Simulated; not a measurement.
Run report: TiAl3, geometry relaxation

The run: geometry relaxation of TiAl3 (I4/mmm, 4 atoms in the cell). Method and program: DFT r2SCAN, scalar-relativistic, plane waves, PAW, no spin polarisation.

The structure derives from a Materials Project entry.

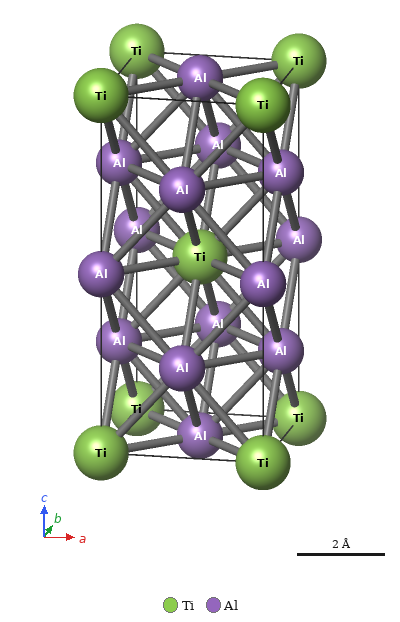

**Figure 1.** The starting structure (ball-and-stick view of the cell 2 times as large as that of the calculation, set on its symmetry axes, seen slightly off an axis). An atom can appear more than once, as a periodic image.

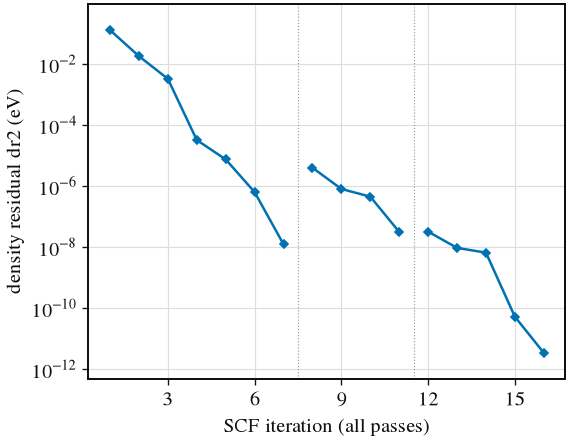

**Figure 2.** Convergence of the self-consistent field: density residual dr2 against the SCF iteration. The dotted lines part the SCF passes of the relaxation: geometry steps, rejected trials and re-solves on a re-selected basis. The passes take 7, 4 and 5 iterations.

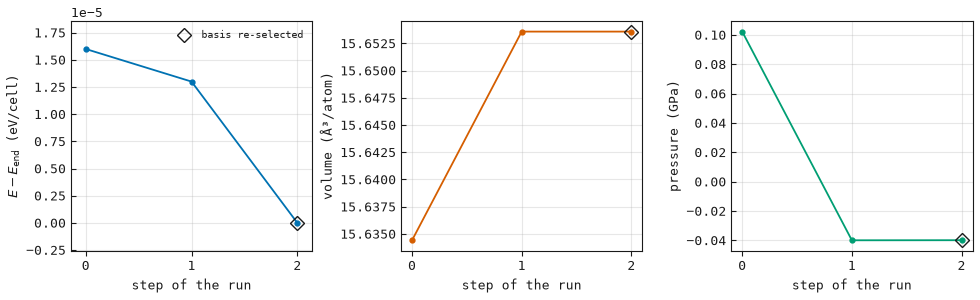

**Figure 3.** Progress of the relaxation, step by step (the first geometry is step 0 here and step 1 in the log). The energy falls by next to nothing (0.0 meV per cell of the calculation) in 1 geometry step. All forces vanish by symmetry, so only the cell relaxes. Pressure: 0.10 GPa at the start and −0.04 GPa at the end. No atom moves by more than 0.005 Å relative to the cell. Cell: a = b 3.822 → 3.824 Å (0.0 %), c 8.561 → 8.564 Å (0.0 %). Volume +0.1 %. The space group stays I4/mmm (No. 139). A last SCF at the same geometry on a re-selected plane-wave basis shifts the energy by next to nothing (0.0 meV per cell of the calculation). (Atoms are counted from 1 in the order of the input.)

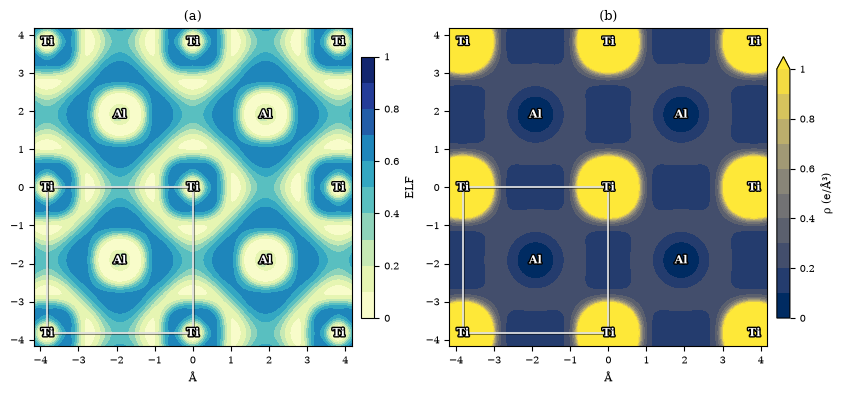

**Figure 4.** (a) ELF; (b) valence pseudo-density on the (001) plane of the conventional cell. Away from the nuclei the density in this plane falls to 0.15 e/Å³ at its lowest. The strong features right at Ti lie inside the PAW spheres (semicore, d or f shells) and say nothing about bonding. The plotted fields are those of the smooth pseudo-waves, so they aren't physical inside the PAW spheres.

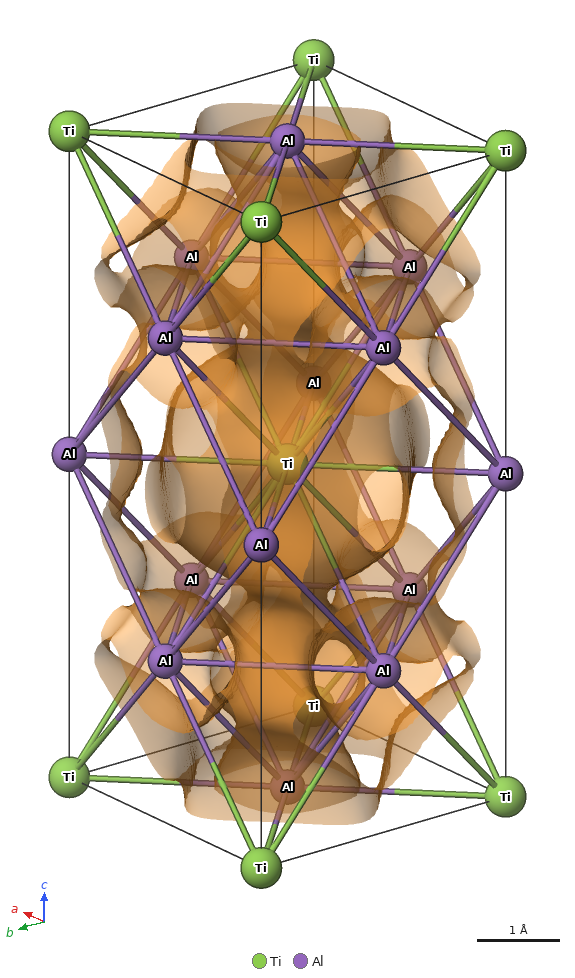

**Figure 5.** Isosurface of the ELF at 0.55 (orange), seen at an oblique angle. Core shells and regions of very low density are left out. Sticks mark near contacts. The outline is the cell set on symmetry axes. Profiles from the grid: Ti–Al (2.70 Å): the ELF is about 0.35 at the midpoint, as expected for metallic bonding. Al–Al (2.70 Å): the ELF peaks at about 0.70 between the atoms.

The input that produced these results follows, with the program's output.

Input file
```yaml
crystal:
  lattice:
    - [-1.9111067713, 1.9111067713, 4.2806687947]
    - [1.9111067713, -1.9111067713, 4.2806687947]
    - [1.9111067713, 1.9111067713, -4.2806687947]
  atoms:
    - { symbol: Ti, position: [0.0, 0.0, 0.0] }
    - { symbol: Al, position: [0.5, 0.5, 0.0] }
    - { symbol: Al, position: [0.75, 0.25, 0.5] }
    - { symbol: Al, position: [0.25, 0.75, 0.5] }
basis:
  ecutwfc: 500
kpoints:
  mp_grid: { grid: [16, 16, 16] }
hamiltonian:
  xc: r2scan
scf:
  occupations: { method: gaussian, width: 0.1 }
output:
  forces: true
  stress: true
  eigenvalues: true
  write_density: true
  write_potential: true
  elf: true
  volumetric_format: npy
relax:
  adjacent_minimum: "off"
  f_tol: 0.01
  max_steps: 80
  cell: { stress_tol: 0.05 }
```

Command:
```bash
dft run input.yaml --threads 2 --pin off --max-ram 5120MiB --backend cpu --events-out ev --progress --plain --runs-dir out
```

Output
```
Engine: dft, x86_64-unknown-linux-gnu
Pseudopotentials: kind: paw
Pseudopotential: Ti, paw, valence charge 12, recommended cutoff 500 eV (meta_gga), Ti.paw
Pseudopotential: Al, paw, valence charge 3, recommended cutoff 500 eV (meta_gga), Al.paw
Functional definition: r2SCAN
  parameter k0 = 0.174
  parameter k1 = 0.065
  parameter a1 = 4.9479
  exchange = r2scan_x(k0 = k0, k1 = k1, a1 = a1)
  correlation = r2scan_c
Crystal: 4 atoms, lattice volume = 62.538 Å³
Basis set: ecut = 500 eV, 1555 PW (Γ), exchange–correlation on 160×160×160 points (64 copies of the dense FFT grid, shifted against one another)
Bands: 15, of which v1, the nominal top of the filled ones, is band 11 counted from 1 (10 counted from 0)
Symmetry: 16 space group operations
Space group: I4/mmm (ITA 139), of the structure as read, at distance tolerance 4.0e-5 Å
k-points: 349 of 4096
Non-local potential: Ti, projectors of the file, l = 0: 3, l = 1: 2, l = 2: 3, l = 3: 1
Non-local potential: Al, projectors of the file, l = 0: 2, l = 1: 2, l = 2: 1
PAW form: soft (Blöchl's): semilocal exchange-correlation on the pseudo side does not see the compensation charge
PAW frozen core: Ti, regenerated for the run's functional (the file was generated under x = pbe(κ = 0.804, μ = 0.2195149727645171), c = pbe(β = 0.06672455060314922))
PAW frozen core: Al, regenerated for the run's functional (the file was generated under x = pbe(κ = 0.804, μ = 0.2195149727645171), c = pbe(β = 0.06672455060314922))
PAW one-centre angular grid: Ti, 590 points (default); XC on 160 Gauss nodes
PAW one-centre angular grid: Al, 302 points (default); XC on 160 Gauss nodes
Initial density: superposition of atomic densities (neutral atoms: chi_scale 0, normalization atom), corrected by the library's trained network
Initial wavefunctions: pseudopotential atomic-orbital guess
Functional: x = r2scan, c = r2scan; τ floored in thin density (d = 2e-4 eV/Å³)
SCF iter   1: F=—  HF=-4127.309497 eV  |F-HF|=—  |Δ(HF+E_count)|=         —  Δρ=1.25e-2  dr2=1.30e-1  dr2_τ=2.77e-2  ethr=1.77e-3  ⟨swp⟩=5.4  Hψ=30536  notcnv=0
preconditioner: auto → Kerker (q_TF=auto, 2.275 Å⁻¹)  [metal: Δε(μ)=0.003 eV  Ē_g=6.025 eV  σ=0.100 eV  W_gap=0.01  n_scr=10 (ndim 8)  ℏωp=16.9 eV  f_vac=0.000  D(μ)=1.58/eV (n_scr^D=10)]
SCF iter   2: F=—  HF=-4127.349025 eV  |F-HF|=—  |Δ(HF+E_count)|=   3.95e-2  Δρ=4.90e-3  dr2=1.82e-2  dr2_τ=3.42e-3  ethr=6.19e-4  ⟨swp⟩=2.6  Hψ=12914  notcnv=0  defer=77
SCF iter   3: F=—  HF=-4127.348030 eV  |F-HF|=—  |Δ(HF+E_count)|=   9.95e-4  Δρ=2.38e-3  dr2=3.29e-3  dr2_τ=7.72e-5  ethr=8.68e-5  ⟨swp⟩=2.1  Hψ=7500  notcnv=0  defer=77
SCF iter   4: F=—  HF=-4127.348007 eV  |F-HF|=—  |Δ(HF+E_count)|=   2.30e-5  Δρ=2.40e-4  dr2=3.24e-5  dr2_τ=2.78e-6  ethr=1.57e-5  ⟨swp⟩=2.7  Hψ=8409  notcnv=0  defer=77
SCF iter   5: F=—  HF=-4127.348041 eV  |F-HF|=—  |Δ(HF+E_count)|=   3.34e-5  Δρ=1.01e-4  dr2=7.54e-6  dr2_τ=3.68e-7  ethr=1.54e-7  ⟨swp⟩=2.0  Hψ=7460  notcnv=0  defer=77
SCF iter   6: F=—  HF=-4127.348039 eV  |F-HF|=—  |Δ(HF+E_count)|=   1.52e-6  Δρ=2.60e-5  dr2=6.38e-7  dr2_τ=1.85e-8  ethr=3.59e-8  ⟨swp⟩=1.8  Hψ=6776  notcnv=0  defer=77
SCF iter   7: F=-4127.348039 eV  HF=-4127.348039 eV  |F-HF|=4.64e-9  |Δ(HF+E_count)|=   7.85e-8  Δρ=4.00e-6  dr2=1.24e-8  dr2_τ=4.30e-10  ethr=4.76e-10  ⟨swp⟩=8.8  Hψ=33763  notcnv=0
SCF 1 converged in 7 iterations: F = -4127.348039 eV  dr2 = 1.24e-8
  greatest PAW one-centre occupation: 1.001 electrons in one spin orbital (limit 2), on the Ti atom at site 0 (counted from 0), in its partial waves of l = 1
relax step   1: F+E_penalty+E_count = -4127.34803892 eV  Δ(F+E_penalty+E_count) = +0.000e0 eV  max|allowed force component| = 8.674e-19 eV/Å  Δτ_max = 0.0000 Å  P = +0.102 GPa  Ω = 62.538 Å³  (7 SCF iters, dr2 threshold 1.00e-7 eV, accepted)
Crystal: 4 atoms, lattice volume = 62.614 Å³
Initial density: handed on by an earlier stage of this run
Initial wavefunctions: those handed on with the density
iter 1 solved again at ethr=1.99e-8 eV; its pass at ethr=3.10e-3 eV (dr2=4.19e-6 eV) is discarded
SCF iter   1: F=—  HF=-4127.348022 eV  |F-HF|=—  |Δ(HF+E_count)|=         —  Δρ=4.95e-5  dr2=4.02e-6  dr2_τ=1.33e-5  ethr=1.99e-8  ⟨swp⟩=2.0  Hψ=32074  notcnv=0
preconditioner: auto → Kerker (q_TF=auto, 2.274 Å⁻¹)  [metal: Δε(μ)=0.005 eV  Ē_g=5.927 eV  σ=0.100 eV  W_gap=0.03  n_scr=10 (ndim 8)  ℏωp=16.9 eV  f_vac=0.000  D(μ)=1.64/eV (n_scr^D=10)]
SCF iter   2: F=—  HF=-4127.348042 eV  |F-HF|=—  |Δ(HF+E_count)|=   2.05e-5  Δρ=3.39e-5  dr2=8.09e-7  dr2_τ=7.16e-8  ethr=1.91e-8  ⟨swp⟩=2.0  Hψ=8894  notcnv=0
SCF iter   3: F=—  HF=-4127.348042 eV  |F-HF|=—  |Δ(HF+E_count)|=   1.64e-7  Δρ=1.95e-5  dr2=4.53e-7  dr2_τ=1.55e-8  ethr=3.85e-9  ⟨swp⟩=2.4  Hψ=7471  notcnv=0
SCF iter   4: F=-4127.348042 eV  HF=-4127.348042 eV  |F-HF|=2.13e-8  |Δ(HF+E_count)|=   9.37e-8  Δρ=4.69e-6  dr2=3.16e-8  dr2_τ=1.65e-9  ethr=1.67e-10  ⟨swp⟩=5.1  Hψ=27227  notcnv=0
SCF 2 converged in 4 iterations: F = -4127.348042 eV  dr2 = 3.16e-8
relax step   2: F+E_penalty+E_count = -4127.34804186 eV  Δ(F+E_penalty+E_count) = -2.948e-6 eV  max|allowed force component| = 1.388e-17 eV/Å  Δτ_max = 0.0000 Å  P = -0.040 GPa  Ω = 62.614 Å³  energy of the carried Pulay correction = -1.323e-5 eV  (4 SCF iters, dr2 threshold 3.52e-8 eV, accepted)
Initial wavefunctions: pseudopotential atomic-orbital guess (no wavefunctions were taken with the density)
iter 1 solved again at ethr=7.24e-8 eV; its pass at ethr=3.10e-3 eV (dr2=1.52e-5 eV) is discarded
SCF iter   1: F=—  HF=-4127.348054 eV  |F-HF|=—  |Δ(HF+E_count)|=         —  Δρ=1.00e-5  dr2=3.23e-8  dr2_τ=1.57e-9  ethr=7.24e-8  ⟨swp⟩=2.8  Hψ=43395  notcnv=0
preconditioner: auto → Kerker (q_TF=auto, 2.274 Å⁻¹)  [metal: Δε(μ)=0.005 eV  Ē_g=5.926 eV  σ=0.100 eV  W_gap=0.03  n_scr=10 (ndim 8)  ℏωp=16.9 eV  f_vac=0.000  D(μ)=1.64/eV (n_scr^D=10)]
SCF iter   2: F=—  HF=-4127.348055 eV  |F-HF|=—  |Δ(HF+E_count)|=   1.20e-6  Δρ=5.52e-6  dr2=9.48e-9  dr2_τ=1.73e-9  ethr=1.54e-10  ⟨swp⟩=2.1  Hψ=6380  notcnv=0
SCF iter   3: F=—  HF=-4127.348055 eV  |F-HF|=—  |Δ(HF+E_count)|=   2.75e-8  Δρ=2.44e-6  dr2=6.61e-9  dr2_τ=3.32e-10  ethr=4.52e-11  ⟨swp⟩=3.0  Hψ=9041  notcnv=0
SCF iter   4: F=—  HF=-4127.348055 eV  |F-HF|=—  |Δ(HF+E_count)|=   1.66e-9  Δρ=8.76e-7  dr2=5.27e-11  dr2_τ=5.11e-11  ethr=3.15e-11  ⟨swp⟩=2.2  Hψ=6535  notcnv=0
SCF iter   5: F=-4127.348055 eV  HF=-4127.348055 eV  |F-HF|=0.00e0  |Δ(HF+E_count)|=   1.05e-9  Δρ=6.51e-8  dr2=3.44e-12  dr2_τ=4.50e-13  ethr=1.00e-12  ⟨swp⟩=5.1  Hψ=20197  notcnv=0
SCF 3 converged in 5 iterations: F = -4127.348055 eV  dr2 = 3.44e-12
relax step   3: F+E_penalty+E_count = -4127.34805527 eV  Δ(F+E_penalty+E_count) = -1.340e-5 eV  max|allowed force component| = 1.908e-17 eV/Å  Δτ_max = 0.0000 Å  P = -0.040 GPa  Ω = 62.614 Å³  stress off target by 4.53e-2 GPa  SCF on the basis re-selected at this cell (its energy is not comparable with the rows above)  (5 SCF iters)
basis re-selected at this cell: Δ(F+E_penalty+E_count) = -1.340e-5 eV, ΔP = +0.000 GPa vs the last step (what re-selecting the basis moved, of the pressure what is left beyond the Pulay correction that the steps carried, after the strain that the cell walked since its last selection, with what the two solves' SCF thresholds leave and, on support functions, any second-order correction that the steps lacked; it is no measure of the basis error at this ecutwfc). This SCF's stress stands 4.53e-2 GPa from its target on what of the cell is left free (relax.cell.stress_tol is 5.00e-2 GPa) and its largest allowed force component is 1.91e-17 eV/Å (relax.f_tol is 1.00e-2 eV/Å): within both
SCF converged after 5 iterations
Free energy (F): -4127.348055 eV
Harris-Foulkes:  -4127.348055 eV  (|F-HF|=0.00e0)
Internal energy: -4127.339843 eV  (E = F + TS)
E sigma→0 (E₀):  -4127.343949 eV
Entropy (-TS):   -0.008212 eV (-2.053 meV/atom)
Fermi energy:    9.703011 eV
--- Per-component energies (eV) ---
  E_band       = -166.087314
  E_kinetic    = 345.049409
  E_local      = -1184.070554  (includes V_loc(G=0)·N_el)
  E_nonlocal   = 37.656154
  E_hartree    = 521.298369
  E_xc         = -204.746828
  E_vxc        = -228.342887  (∫ρ·V_xc dr)
  E_paw        = -2477.168807  (= ΣΔE_a)
  E_vpaw       = -191.717298  (= ΣTr[D̂ρ^β])
  E_aug_tail   = 0.000093  (compensation charges beyond the density's cutoff)
  E_vtau       = 12.740967  (kinetic-family band-sum trace: ∫τ·v_τ [+ j·A + Jᵃ·Aᵃ] dr)
  E_ewald      = -1164.923897
  E_core_change = -0.433781  (= ΣΔE_core)
  E_smearing   = -0.008212  (= −TS)
  E_closure    = 0.000000  (closes the sum)
  Σ components = -4127.348055   (vs F -4127.348055, Δ=0.00e0)
--- Forces (eV/Å), atoms counted from 1 ---
  atom   1  Ti    -0.00000000    -0.00000000     0.00000000
  atom   2  Al     0.00000000    -0.00000000     0.00000000
  atom   3  Al     0.00000000     0.00000000     0.00000000
  atom   4  Al    -0.00000000     0.00000000    -0.00000000
  max |Σ_I F_I| component: 6.94e-18 eV/Å
--- Stress (GPa, compression-positive) ---
       -0.037169       0.000000       0.000000
        0.000000      -0.037169       0.000000
        0.000000       0.000000      -0.045327
  P = ⅓ Tr σ = -0.0399 GPa (-0.399 kbar)
--- Band table (eV; the first three rows and the last of 349) ---
  k-point 0: bands = ["-49.1375", "-24.3936", "-24.3936", "-24.3261", "-1.0506", "6.7301", "6.8049", "8.2357", "8.3803", "8.3803", "10.5610", "11.4585", "11.4585", "11.8851", "12.5749"]
  k-point 1: bands = ["-49.1373", "-24.3948", "-24.3946", "-24.3260", "-0.9641", "6.7612", "6.8024", "8.1244", "8.1277", "8.3522", "10.1468", "11.5754", "11.6206", "11.7892", "12.7886"]
  k-point 2: bands = ["-49.1370", "-24.3980", "-24.3974", "-24.3255", "-0.7063", "6.6302", "7.0077", "7.5519", "7.8549", "8.2945", "9.3414", "11.6857", "11.8145", "11.8298", "13.0640"]
  k-point 348: bands = ["-49.1374", "-24.3939", "-24.3939", "-24.3296", "0.6680", "1.6193", "7.6446", "8.6424", "8.6424", "9.4177", "10.4803", "10.4803", "10.6896", "12.9176", "14.9677"]
--- Relaxed structure (2 steps of the walk, 2 accepted, 1 SCFs on fresh bases) ---
  F+E_penalty+E_count = -4127.34805527 eV   max|allowed force component| = 1.908e-17 eV/Å   (the final SCF, on the basis selected at the relaxed cell)
  cell:  # Å, volume = 62.6144 Å³
    - [-1.91200035520157, 1.91200035520157, 4.281915037512247]
    - [1.91200035520157, -1.91200035520157, 4.281915037512247]
    - [1.91200035520157, 1.91200035520157, -4.281915037512247]
  atoms:
    - { symbol: Ti, position: [-5.9048222408932655e-37, -1.258470423746941e-72, -5.9048222408932655e-37] }
    - { symbol: Al, position: [0.5, 0.5, -5.9048222408932655e-37] }
    - { symbol: Al, position: [0.75, 0.25, 0.49999999999999994] }
    - { symbol: Al, position: [0.25, 0.75, 0.49999999999999994] }
```

Trajectory as extended XYZ (Å, eV, eV/Å), 3 frames, from step=1 to step=3
```
4
Lattice="-1.9111 1.9111 4.2807 1.9111 -1.9111 4.2807 1.9111 1.9111 -4.2807" Properties=species:S:1:pos:R:3:forces:R:3 step=1 energy=-4127.34804 pressure_GPa=0.10
Ti    0.0000    0.0000    0.0000    0.0000   0.0000   0.0000
Al    0.0000    0.0000    4.2807    0.0000   0.0000   0.0000
Al    0.0000    1.9111    2.1403    0.0000   0.0000   0.0000
Al    1.9111    0.0000    2.1403    0.0000   0.0000   0.0000
4
Lattice="-1.9120 1.9120 4.2819 1.9120 -1.9120 4.2819 1.9120 1.9120 -4.2819" Properties=species:S:1:pos:R:3:forces:R:3 step=2 energy=-4127.34804 pressure_GPa=-0.04
Ti    0.0000    0.0000    0.0000    0.0000   0.0000   0.0000
Al    0.0000    0.0000    4.2819    0.0000   0.0000   0.0000
Al    0.0000    1.9120    2.1410    0.0000   0.0000   0.0000
Al    1.9120    0.0000    2.1410    0.0000   0.0000   0.0000
4
Lattice="-1.9120 1.9120 4.2819 1.9120 -1.9120 4.2819 1.9120 1.9120 -4.2819" Properties=species:S:1:pos:R:3:forces:R:3 step=3 energy=-4127.34806 pressure_GPa=-0.04
Ti    0.0000    0.0000    0.0000    0.0000   0.0000   0.0000
Al    0.0000    0.0000    4.2819    0.0000   0.0000   0.0000
Al    0.0000    1.9120    2.1410    0.0000   0.0000   0.0000
Al    1.9120    0.0000    2.1410    0.0000   0.0000   0.0000
```

Key numbers

```csv
quantity,value
outcome,converged
space group (tolerance 0.01 Å),I4/mmm (139)
electrons treated,21
free energy,−4127.3481 eV
Fermi energy,9.703 eV
gap on the k-point mesh,none (metallic)
pressure,−0.04 GPa
final volume,62.61 Å³
largest force (length of the vector) at the end,under 0.001 eV/Å
final cell,"a = 5.064 Å, b = 5.064 Å, c = 5.064 Å, α = 135.64°, β = 135.64°, γ = 64.54°"
hardware,"2 threads of Intel Xeon @ 2.70GHz, 189 GiB of memory available, shared host"
wall time,56 s (CPU time 1.8 min)
peak memory,1 GiB
```
